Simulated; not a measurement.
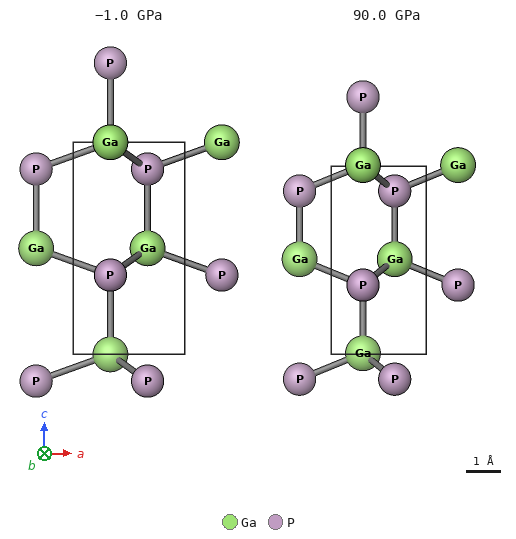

Crystalline GaP (set up in P6_3mc), relaxed (cell and atoms) at several target pressures. The picture shows the first and the last member. A ball-and-stick model of the cell of the calculation, seen along the b axis.

Computed with an electronic-structure code: DFT r2SCAN, scalar-relativistic, plane waves, PAW. (plane-wave cutoff 500 eV; k-point mesh 12 × 12 × 4 at −1.0 to 12.0, 12 × 12 × 6 at 25.0 to 90.0 GPa; occupations gaussian; smearing width 0.02 eV; no spin polarisation; cell and atoms relaxed; force threshold 0.008 eV/Å)

```
pressure (GPa)  volume (Å³/atom)  a (Å)  c (Å)
          −1.0            20.481  3.857  6.358
           0.0            20.248  3.842  6.337
           1.0            20.034  3.828  6.315
           4.0                 ?      ?      ?
          12.0            18.170  3.702  6.123
          25.0            16.742  3.598  5.974
          50.0            14.974  3.457  5.789
          90.0            13.238  3.292  5.641
```

One row is withheld. What does the calculation give there?

Answer. Murnaghan's form V = V₀(1 + B′P/B₀)^(−1/B′), with V₀ = 20.248 Å³ from the row at zero pressure, fits the other rows with B₀ = 92.3 GPa and B′ = 3.51 (largest miss 0.026 Å³). At 4.0 GPa it gives 20.248 × (1 + 3.51 × 4.0/92.3)^(−1/3.51) = 19.447 Å³ per atom. The calculation gives 19.421 Å³/atom (a = 3.787 Å, c = 6.255 Å). The estimate is 0.026 Å³/atom too high. From the first member to the last: Ga–P 2.378 → 2.044 Å, Ga–P 2.367 → 2.053 Å.

The whole series:

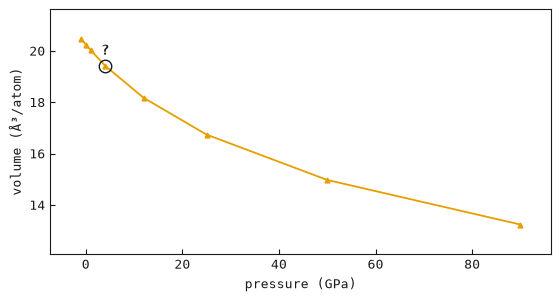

Cost: 8 of the runs behind this (inputs of 4 atoms) took 32 s to 2.5 min of wall time each (median 84 s), on one thread of Arm Neoverse V1 or Intel Xeon 6975P-C (Granite Rapids). Of these: r2SCAN cell relaxation, 32 s. Launch command: `dft run input.yaml --threads 1 --pin off --max-ram 2560MiB --backend cpu --events-out ev --progress --plain --runs-dir out`. The hosts were shared, and the program was a development build.
